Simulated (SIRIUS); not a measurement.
# Energy of TlBr along an even scaling of the cell

System: TlBr (Pm-3m, 2 atoms in the cell).
Method: Kohn-Sham DFT of a periodic cell, PBEsol, dojo-sr-pbesol-0.4.1-standard, no spin polarisation (SIRIUS 7.10.0).

The 7 runs differ only in the geometry, by an even scaling of the cell at fixed fractional positions. The structure derives from an entry of the Crystallography Open Database.

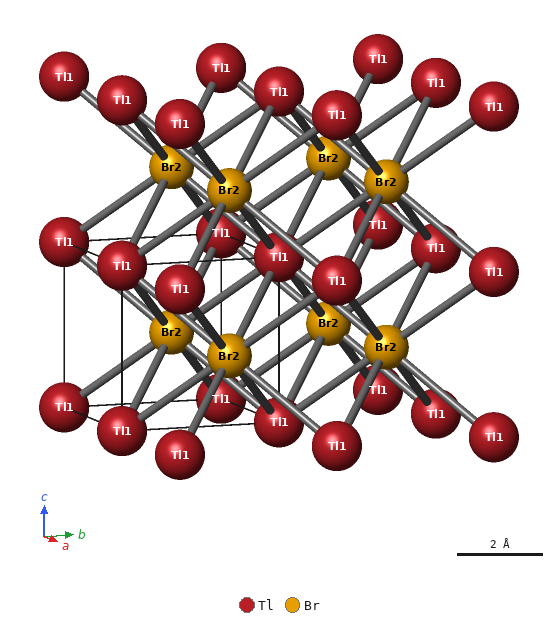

Figure 1. The structure of run 4 (ball-and-stick view of the cell of the calculation, repeated 2 × 2 × 2, seen slightly off an axis; atoms are numbered from 1 in the order of the input).

## Input of run 4
```
{
  "control": {
    "processing_unit": "cpu",
    "verbosity": 2,
    "num_bands_to_print": 17,
    "print_forces": true,
    "print_stress": true
  },
  "parameters": {
    "electronic_structure_method": "pseudopotential",
    "xc_functionals": ["XC_GGA_X_PBE_SOL", "XC_GGA_C_PBE_SOL"],
    "gk_cutoff": 7.9,
    "pw_cutoff": 15.8,
    "ngridk": [7, 7, 7],
    "shiftk": [0, 0, 0],
    "smearing": "fermi_dirac",
    "smearing_width": 0.0018374661,
    "num_bands": 17,
    "num_mag_dims": 0,
    "num_dft_iter": 100,
    "energy_tol": 1e-08,
    "density_tol": 1e-06
  },
  "iterative_solver": {
    "type": "davidson",
    "min_tolerance": 1e-09,
    "tolerance_scale": [0.1, 0.25]
  },
  "mixer": {
    "type": "anderson",
    "beta": 0.7,
    "max_history": 8
  },
  "settings": {
    "tol_ne": 1e-10,
    "pseudo_grid_cutoff": 6.5
  },
  "unit_cell": {
    "lattice_vectors": [
      [7.521109976011, 0.0, 0.0],
      [0.0, 7.521109976011, 0.0],
      [0.0, 0.0, 7.521109976011]
    ],
    "atom_coordinate_units": "lattice",
    "atom_types": ["Tl", "Br"],
    "atom_files": {
      "Br": "Br.json",
      "Tl": "Tl.json"
    },
    "atoms": {
      "Tl": [
        [0.0, 0.0, 0.0]
      ],
      "Br": [
        [0.5, 0.5, 0.5]
      ]
    }
  }
}
```

Command:
```bash
upf_to_json Br.upf
upf_to_json Tl.upf
OMP_NUM_THREADS=1 sirius.scf --input=sirius.json --output=out.json --task=0
```

Run 2 differs from it as follows:
```diff
-      [7.521109976011, 0.0, 0.0],
-      [0.0, 7.521109976011, 0.0],
-      [0.0, 0.0, 7.521109976011]
+      [7.419460894017, 0.0, 0.0],
+      [0.0, 7.419460894017, 0.0],
+      [0.0, 0.0, 7.419460894017]
```

## Results, with one run withheld

```csv
run,volume per atom (Å³),"free energy per atom, from the lowest run given (meV)",pressure (GPa),gap on the mesh (eV)
1,29.631,0.00,0.30,2.11
2,30.262,?,?,?
3,30.892,1.99,−0.77,2.17
4,31.522,5.88,−1.21,2.19
5,32.153,11.40,−1.60,2.22
6,32.783,18.33,−1.93,2.25
7,33.414,26.49,−2.23,2.27
```

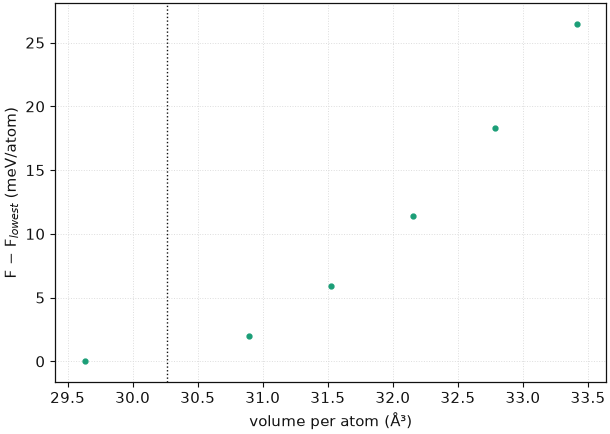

Figure 2. Free energy per atom of the runs given; the dotted line marks run 2.

Estimate the energy of run 2 from the others.

A cubic polynomial in V^(−2/3) (the Birch–Murnaghan form), fitted to the 6 runs given, misses them by under 0.01 meV per atom. With x = V^(−2/3) − 0.09986 Å⁻², it reads F = 7.1974 − 3898.3 x + 4.9282e+05 x² + 3.3934e+06 x³ (meV per atom). At run 2 it gives −0.06 meV per atom, and the run itself gives −0.06. The slope of the fit gives a pressure −dF/dV of −0.26 GPa there, and the run prints −0.27 GPa. The fit has its minimum at 29.960 Å³ per atom, where V d²F/dV² gives 27.2 GPa: the bulk modulus at this level, since symmetry fixes the shape and the positions. The gap on the mesh goes, without turning, from 2.11 eV in run 1 to 2.27 eV in run 7; run 2 has 2.14 eV. These are gaps of this functional on this mesh, which can miss the band edges; they aren't the measured gap.

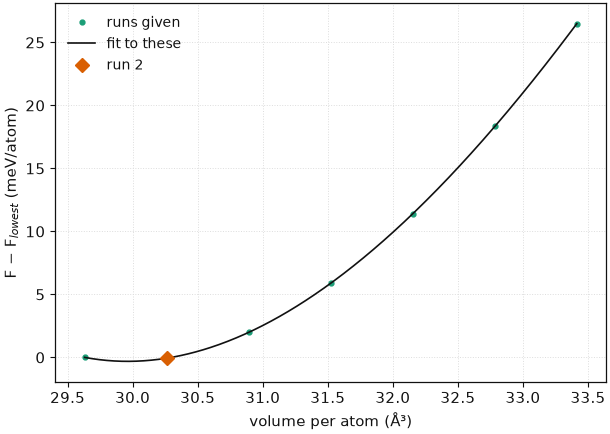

Figure 3. The fit and the withheld run.

## Some lines of the output (run 2)
```
[...]
[find] Total energy                   :     -76.46278026 (Ha),    -152.92556053 (Ry)
[find] Free energy (E-TS)             :     -76.46278026 (Ha),    -152.92556053 (Ry)
[find] band gap (eV)                  :       2.13765636
[find] Efermi                         :       0.24374065
[find] Total energy                   :     -76.46278028 (Ha),    -152.92556056 (Ry)
[find] Free energy (E-TS)             :     -76.46278028 (Ha),    -152.92556056 (Ry)
[find] band gap (eV)                  :       2.13756888
[find] Efermi                         :       0.24374459
[find] band gap (eV)                  :       2.13752122
[find] Efermi                         :       0.24374712
[find] band gap (eV)                  :       2.13751750
[find] Efermi                         :       0.24374748
[find] band gap (eV)                  :       2.13751829
[find] Efermi                         :       0.24374745
```

Notes: Spin–orbit coupling is left out, which matters for Tl.

Time and hardware: 7 timed runs behind this (PBEsol single point; inputs of 2 atoms) took 21 to 30 s of wall time each (median 23 s), on one thread of Arm Neoverse V2. The hosts were shared with other jobs.
